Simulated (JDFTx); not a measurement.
# Energy of MgAu along an even scaling of the cell

System: MgAu (2 atoms in the cell).
Method: Kohn-Sham DFT of a periodic cell, PBEsol, PseudoDojo-SR-PBEsol-0.4.1-standard, no spin polarisation (JDFTx 1.7.0 (patched build)).

The 7 runs differ only in the geometry, by an even scaling of the cell at fixed fractional positions. The structure derives from an entry of the Crystallography Open Database.

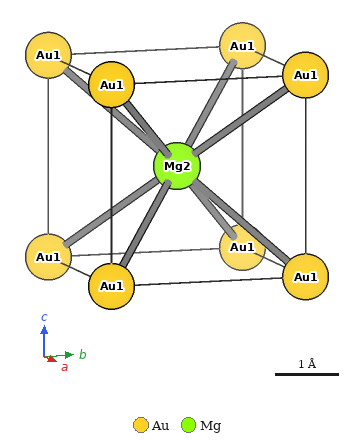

Figure 1. The structure of run 4 (ball-and-stick view of the cell of the calculation, seen slightly off an axis; atoms are numbered from 1 in the order of the input). An atom can appear more than once, as a periodic image.

### Input of run 4
```
lattice \
    6.1586174402     0.0000000000     0.0000000000 \
    0.0000000000     6.1586174402     0.0000000000 \
    0.0000000000     0.0000000000     6.1586174402
coords-type Lattice
ion Au     0.0000000000     0.0000000000     0.0000000000 1
ion Mg     0.5000000000     0.5000000000     0.5000000000 1

ion-species pseudo/Au.upf
ion-species pseudo/Mg.upf
elec-cutoff 42 336
elec-ex-corr gga-PBEsol
kpoint-folding 8 8 8
elec-smearing Fermi 0.0018374661
elec-n-bands 21
electronic-SCF nIterations 100 energyDiffThreshold 1e-09
electronic-minimize nIterations 30 energyDiffThreshold 1e-7
forces-output-coords Cartesian

dump-name run.$VAR
dump End Ecomponents EigStats BandEigs Kpoints Forces Stress
```

Command:
```bash
jdftx -c 1 -i MgAu.in -o MgAu.out
```

Lattice vectors (Å) and fractional positions of run 4:
```
   3.259000    0.000000    0.000000
   0.000000    3.259000    0.000000
   0.000000    0.000000    3.259000
Au  0.000000  0.000000  0.000000
Mg  0.500000  0.500000  0.500000
```

Run 2 differs from it as follows:
```diff
-    6.1586174402     0.0000000000     0.0000000000 \
-    0.0000000000     6.1586174402     0.0000000000 \
-    0.0000000000     0.0000000000     6.1586174402
+    6.0753826768     0.0000000000     0.0000000000 \
+    0.0000000000     6.0753826768     0.0000000000 \
+    0.0000000000     0.0000000000     6.0753826768
```

### Results, with one run withheld

| run | volume per atom (Å³) | free energy per atom, from the lowest run given (meV) | pressure (GPa) |
| --- | --- | --- | --- |
| 1 | 16.269 | 21.94 | 6.89 |
| 2 | 16.615 | ? | ? |
| 3 | 16.961 | 2.62 | 2.19 |
| 4 | 17.307 | 0.00 | 0.22 |
| 5 | 17.653 | 1.38 | −1.52 |
| 6 | 17.999 | 6.30 | −3.06 |
| 7 | 18.345 | 14.39 | −4.44 |

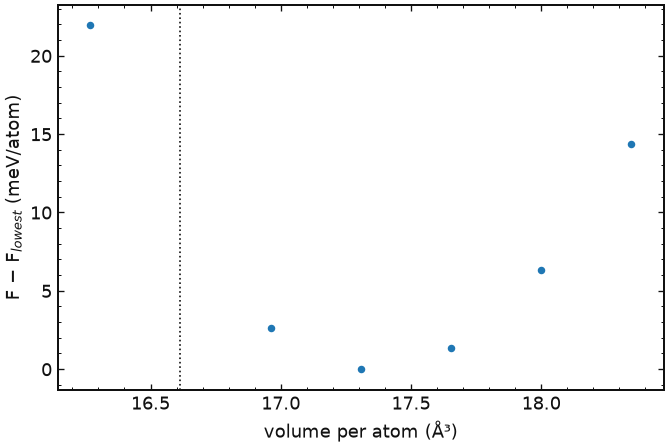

Figure 2. Free energy per atom of the runs given; the dotted line marks run 2.

Fit the runs given and predict run 2.

A cubic polynomial in V^(−2/3) (the Birch–Murnaghan form), fitted to the 6 runs given, misses them by under 0.01 meV per atom. With x = V^(−2/3) − 0.14893 Å⁻², it reads F = −0.0052535 − 254.6 x + 4.985e+05 x² + 1.5752e+06 x³ (meV per atom). At run 2 it gives 9.75 meV per atom, and the run itself gives 9.74. The slope of the fit gives a pressure −dF/dV of 4.43 GPa there, and the run prints 4.39 GPa. The fit has its minimum at 17.354 Å³ per atom, where V d²F/dV² gives 91.3 GPa: the bulk modulus at this level, since symmetry fixes the shape and the positions.

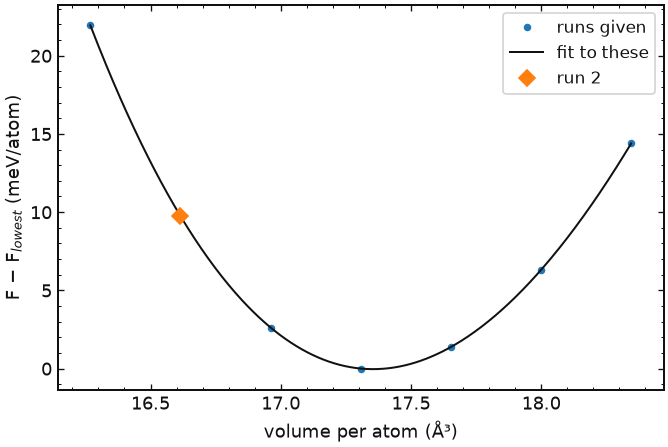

Figure 3. The fit and the withheld run.

### Some lines of the output (run 2)
```
[...]
unit cell volume = 224.244
     Etot =     -197.3098889324917309
        F =     -197.3102054009295898
	HOMO-LUMO gap: +0.000769
	Optical gap  : +0.055996 at state 32 ( [ +0.375000 +0.375000 +0.500000 ] spin 0 )
```

Notes: Spin–orbit coupling is left out, which matters for Au.

Run times: 7 timed runs behind this (PBEsol equation of state; inputs of 2 atoms) took 31 to 43 s of wall time each (median 35 s), on one thread of Intel Xeon 6975P-C (Granite Rapids). The hosts were shared, so the times are rough.
